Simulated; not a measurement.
Ti₃O₅: single-point calculation (part 1 of 2)

System: Ti₃O₅ (16 atoms in the cell).
Method: DFT PBE+U, scalar-relativistic, plane waves, PAW, Ueff = 3 eV on Ti d, spin-polarised.

The structure derives from a Materials Project entry. Figures and captions count atoms from 1; the log counts them from 0 in places.

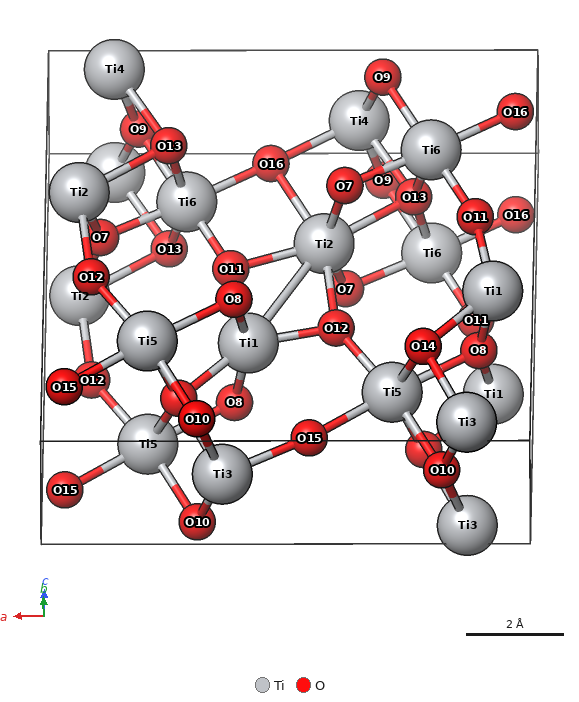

Figure 1. The structure as given in the input (ball-and-stick view of the cell 2 times as large as that of the calculation, set on its symmetry axes, seen at an oblique angle; atoms are numbered from 1 in the order of the input). An atom can appear more than once, as a periodic image.

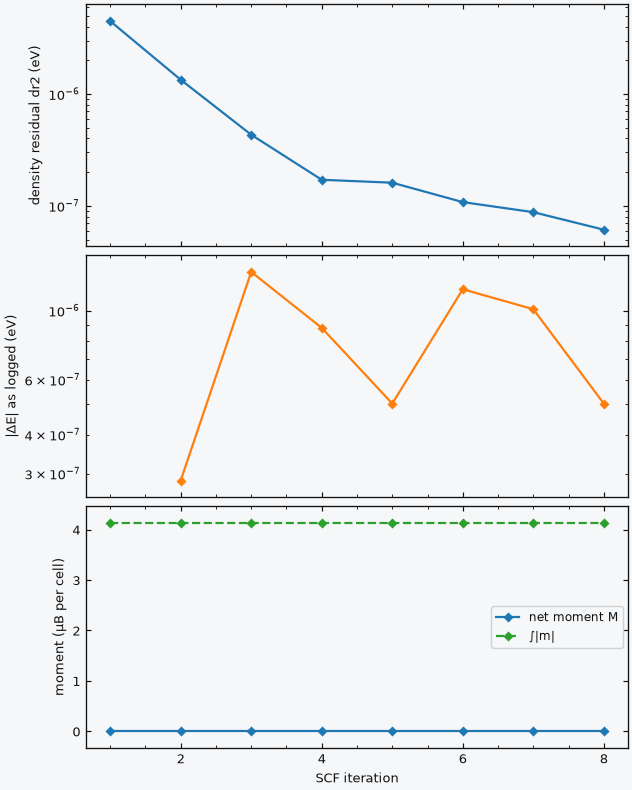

Figure 2. Convergence of the self-consistent field: density residual dr2, size of the energy change and magnetic moment against the SCF iteration. The residual falls at every step. The net moment stays at 0.0 μB per cell.

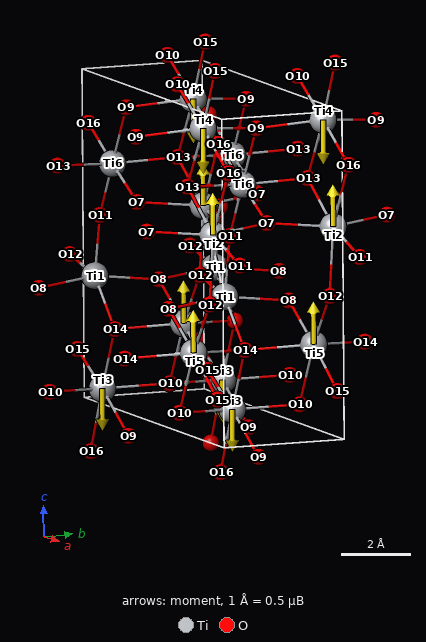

Figure 3. Magnetic moments of the sites as yellow arrows (ball-and-stick view of the cell 2 times as large as that of the calculation, set on its symmetry axes, seen slightly off an axis; bonded neighbours outside the cell are drawn too; atoms are numbered from 1 in the order of the input); small moments hardly show. The run is collinear, so the axis drawn is arbitrary. Site moments: Ti4 (−0.69 μB); Ti5 (0.66 μB); Ti3 (−0.65 μB); Ti2 (0.65 μB); Ti1 (0.06 μB). They are counted near the atoms and needn't add up to the moment of the cell.

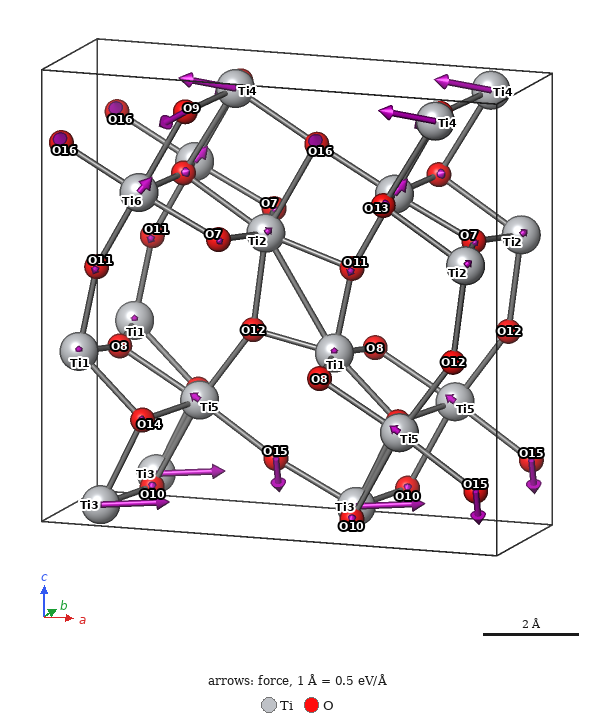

Figure 4. Forces on the atoms as pink arrows (ball-and-stick view of the cell 2 times as large as that of the calculation, set on its symmetry axes, seen slightly off an axis; atoms are numbered from 1 in the order of the input); the smallest are left out. The largest act on Ti3 (0.75 eV/Å); Ti4 (0.67 eV/Å); O9 (0.49 eV/Å); O15 (0.46 eV/Å), among others. The geometry is not a stationary point of this energy.

The input and output of the run follow.

### The input
```yaml
crystal:
  lattice:
    - [5.0836749758, -1.9296735273, 0.0074016502]
    - [5.0836749758, 1.9296735273, 0.0074016502]
    - [-0.1819766134, 0.0, 9.7568623733]
  atoms:
    - { symbol: Ti, position: [0.9177907491, 0.9177907491, 0.6170496775], spin: 1.0 }
    - { symbol: Ti, position: [0.0685032079, 0.0685032079, 0.3629736814], spin: 1.0 }
    - { symbol: Ti, position: [0.8701890935, 0.8701890935, 0.9528621827], spin: -1.0 }
    - { symbol: Ti, position: [0.1350318823, 0.1350318823, 0.0478697532], spin: -1.0 }
    - { symbol: Ti, position: [0.2139070733, 0.2139070733, 0.7436519735], spin: 1.0 }
    - { symbol: Ti, position: [0.7860112891, 0.7860112891, 0.2552456639], spin: 1.0 }
    - { symbol: O, position: [0.6113628369, 0.6113628369, 0.3462415346] }
    - { symbol: O, position: [0.3893105765, 0.3893105765, 0.6371557863] }
    - { symbol: O, position: [0.6843299543, 0.6843299543, 0.0688351404] }
    - { symbol: O, position: [0.3181494922, 0.3181494922, 0.9426788927] }
    - { symbol: O, position: [0.8789218937, 0.8789218937, 0.4267196309] }
    - { symbol: O, position: [0.0964256507, 0.0964256507, 0.5789241233] }
    - { symbol: O, position: [0.2493826448, 0.2493826448, 0.2434471768] }
    - { symbol: O, position: [0.77805335, 0.77805335, 0.7584641153] }
    - { symbol: O, position: [0.0461977116, 0.0461977116, 0.8602809203] }
    - { symbol: O, position: [0.9564325941, 0.9564325941, 0.1575997465] }
basis:
  ecutwfc: 420
  ecutrho_ratio: 4
kpoints:
  mp_grid: { grid: [10, 10, 4] }
hamiltonian:
  xc: pbe
  hubbard: { sites: [{ species: Ti, l: d, u_eff: 3.0 }] }
scf:
  occupations: { method: gaussian, width: 0.05 }
  lower_state_search: "off"
output:
  forces: true
  stress: true
  eigenvalues: true
  populations: true
  hubbard: { sites: [{ species: Ti, l: d }] }
magnetization:
  spin_polarized: true
checkpoint:
  read: start.run
  write: ck
  compress: false
  write_wavefunctions: false
  write_every: 100000
```

Run as:
```bash
dft run input.yaml --threads 8 --pin off --max-ram 22528MiB --backend cpu --events-out ev --progress --plain --runs-dir out
```

### The program's output
```
checkpoint.read: the saved state is not known to keep all of this run's symmetry; the run is made under 1 of its 2 symmetry operations, on 204 k-points of its mesh in the place of 117
Ti: projections on atomic orbitals take those of the free atom [Ne] 3s2 3p6 3d2 4s2, of charge +0.00 (hamiltonian.pseudopotentials.projection_atoms); the dataset's partial waves leave at most 4.1e-7 of an orbital's norm unspanned inside its sphere
O: projections on atomic orbitals take those of the free atom [He] 2s2 2p4, of charge +0.00 (hamiltonian.pseudopotentials.projection_atoms); the dataset's partial waves leave at most 1.9e-8 of an orbital's norm unspanned inside its sphere
Engine: dft, aarch64-unknown-linux-gnu
Pseudopotentials: kind: paw
Pseudopotential: Ti, paw, valence charge 12, recommended cutoff 420 eV (normal), Ti.paw
Pseudopotential: O, paw, valence charge 6, recommended cutoff 420 eV (normal), O.paw
Functional definition: PBE
  parameter kappa = 0.804
  parameter beta = 0.06672455060314922
  exchange = pbe_x(kappa = kappa, mu = beta*pi^2/3)
  correlation = pbe_c(beta = beta)
Crystal: 16 atoms, lattice volume = 191.432 Å³
Basis set: ecut = 420 eV, 3739 PW (Γ), exchange–correlation on 80×80×144 points (8 copies of the dense FFT grid, shifted against one another)
Bands: 85, of which v1, the nominal top of the filled ones, is band 66 counted from 1 (65 counted from 0)
Symmetry: 1 space group operations
k-points: 204 of 400 (time reversal used)
Non-local potential: Ti, projectors of the file, l = 0: 3, l = 1: 2, l = 2: 3, l = 3: 1
Non-local potential: O, projectors of the file, l = 0: 2, l = 1: 2, l = 2: 1
PAW form: soft (Blöchl's): semilocal exchange-correlation on the pseudo side does not see the compensation charge
PAW one-centre angular grid: Ti, 590 points (default); XC on 64 Gauss nodes
PAW one-centre angular grid: O, 110 points (default); XC on 64 Gauss nodes
Initial density: read from a saved state, or passed on in memory by an earlier SCF of this step, an earlier step, the calling program or the single point that the run made first
Stability of the state it starts from, as read at its close in the collinear treatment: could not be told (lowest Ritz value 0.057 of the free energy's curvature over one without interaction, by its minimisation under no symmetry); nothing settles its magnetic order
Starting moments: Σ|m| = 6 μB on 6 of 16 sites; this step starts from the density that it was given
Initial wavefunctions: pseudopotential atomic-orbital guess
Functional: x = pbe(κ = 0.804, μ = 0.2195149727645171), c = pbe(β = 0.06672455060314922)
iter 1 solved again at ethr=2.02e-8 eV; its pass at ethr=3.10e-3 eV (dr2=2.66e-5 eV) is discarded
SCF iter   1: F=—  HF=-20680.114865 eV  |F-HF|=—  |Δ(HF+E_count)|=         —  Δρ=3.42e-5 (↑2.98e-5 ↓3.42e-5)  dr2=4.48e-6  dr2_m=5.02e-7  M=0.000 μB ∫|m|=4.137 μB  β_m=0.30  ethr=2.02e-8  ⟨swp⟩=4.1  Hψ=239580  notcnv=0
preconditioner: auto → Resta (q_TF=auto, 2.564 Å⁻¹)  ε∞=6.9  [insulator: Δε(μ)=0.555 eV  Ē_g=10.137 eV  σ=0.050 eV  W_gap=1.00  n_scr=56 (ndim 8)  ℏωp=24.6 eV  f_vac=0.096  D(μ)=0.00/eV (n_scr^D=0)  ε∞_Penn≈6.9]
spin=Collinear: Resta preconditioning applied to the charge; magnetization (m = ρ↑ − ρ↓) channel mixes plain (no charge-response kernel on spin).
SCF iter   2: F=—  HF=-20680.114865 eV  |F-HF|=—  |Δ(HF+E_count)|=   2.85e-7  Δρ=2.36e-5 (↑1.99e-5 ↓2.36e-5)  dr2=1.34e-6  dr2_m=3.32e-7  M=0.000 μB ∫|m|=4.137 μB  β_m=0.56  ethr=3.40e-9  ⟨swp⟩=2.2  Hψ=43658  notcnv=0
SCF iter   3: F=—  HF=-20680.114866 eV  |F-HF|=—  |Δ(HF+E_count)|=   1.33e-6  Δρ=1.43e-5 (↑9.20e-6 ↓1.43e-5)  dr2=4.32e-7  dr2_m=1.16e-7  M=0.000 μB ∫|m|=4.137 μB  β_m=0.69  ethr=1.01e-9  ⟨swp⟩=2.0  Hψ=56890  notcnv=0
SCF iter   4: F=—  HF=-20680.114867 eV  |F-HF|=—  |Δ(HF+E_count)|=   8.80e-7  Δρ=1.13e-5 (↑6.00e-6 ↓1.13e-5)  dr2=1.71e-7  dr2_m=6.47e-8  M=0.000 μB ∫|m|=4.137 μB  β_m=0.84  ethr=3.27e-10  ⟨swp⟩=2.0  Hψ=59862  notcnv=0
SCF iter   5: F=—  HF=-20680.114868 eV  |F-HF|=—  |Δ(HF+E_count)|=   5.03e-7  Δρ=1.03e-5 (↑5.58e-6 ↓1.03e-5)  dr2=1.61e-7  dr2_m=5.18e-8  M=0.000 μB ∫|m|=4.137 μB  β_m=0.92  ethr=7.58e-11  ⟨swp⟩=5.3  Hψ=112361  notcnv=0
SCF iter   6: F=—  HF=-20680.114869 eV  |F-HF|=—  |Δ(HF+E_count)|=   1.17e-6  Δρ=8.16e-6 (↑3.98e-6 ↓8.16e-6)  dr2=1.08e-7  dr2_m=3.12e-8  M=0.000 μB ∫|m|=4.137 μB  β_m=0.96  ethr=1.22e-10  ⟨swp⟩=2.1  Hψ=60628  notcnv=0
iter 7 did not close the SCF: its close was put off for a magnetic moment that had not settled (scf_convergence_deferred on its scf_iter line)
SCF iter   7: F=-20680.114870 eV  HF=-20680.114870 eV  |F-HF|=7.51e-9  |Δ(HF+E_count)|=   1.01e-6  Δρ=6.03e-6 (↑3.10e-6 ↓6.03e-6)  dr2=8.78e-8  dr2_m=1.48e-8  M=0.000 μB ∫|m|=4.137 μB  β_m=0.98  ethr=7.58e-11  ⟨swp⟩=5.4  Hψ=129862  notcnv=0
SCF iter   8: F=-20680.114870 eV  HF=-20680.114870 eV  |F-HF|=1.56e-8  |Δ(HF+E_count)|=   5.03e-7  Δρ=4.61e-6 (↑2.98e-6 ↓4.61e-6)  dr2=6.12e-8  dr2_m=7.37e-9  M=0.000 μB ∫|m|=4.137 μB  ethr=6.65e-11  ⟨swp⟩=1.9  Hψ=121720  notcnv=0
SCF 1 converged in 8 iterations: F = -20680.114870 eV  dr2 = 6.12e-8
  greatest PAW one-centre occupation: 0.999 electrons in one spin orbital (limit 2), on the Ti atom at site 5 (counted from 0), in its partial waves of l = 0
SCF converged after 8 iterations
Magnetization: 0.0000 μB (66.0000 up, 66.0000 down)
Absolute magnetization: 4.1081 μB (∫|ρ↑−ρ↓|, with the PAW one-centre terms)
Spin contamination: 1.9833 ħ² per cell (⟨S²⟩ above its minimum at these occupations)
Per-site moments (μB) at R_I (Å): [(0.05688760467337758, 0.7673391385560897), (0.6525336699837294, 0.8190636253090166), (-0.6529956232003, 0.8262015393052123), (-0.6881451123989398, 0.8263605976228297), (0.6628651361527418, 0.8192906012976637), (-0.031314970496478065, 0.7867927850732943), (-0.021806643577408726, 0.8190636253090166), (-0.00473640299478445, 0.8091669081252616), (0.005983341953232995, 0.8263605976228297), (0.01465820040691345, 0.8262015393052123), (-0.002256021099549783, 0.780560481431867), (-0.01409347758041222, 0.7673391385560897), (0.004313884692569427, 0.8119144433100922), (0.0009089645890801729, 0.8240072832217248), (-0.0058749069532306655, 0.832626519431811), (0.00677423376759036, 0.8216031720727694)]
Free energy (F): -20680.114870 eV
Harris-Foulkes:  -20680.114870 eV  (|F-HF|=1.56e-8)
Internal energy: -20680.114870 eV  (E = F + TS)
E sigma→0 (E₀):  -20680.114870 eV
Fermi energy:    10.367933 eV
```

Run time: the PBE+U single point behind this (16 atoms in its input) took 5 min (wall time) on 8 threads of Arm Neoverse N1, with a peak memory of 5.4 GiB. The host was shared with other jobs. The program was a development build.
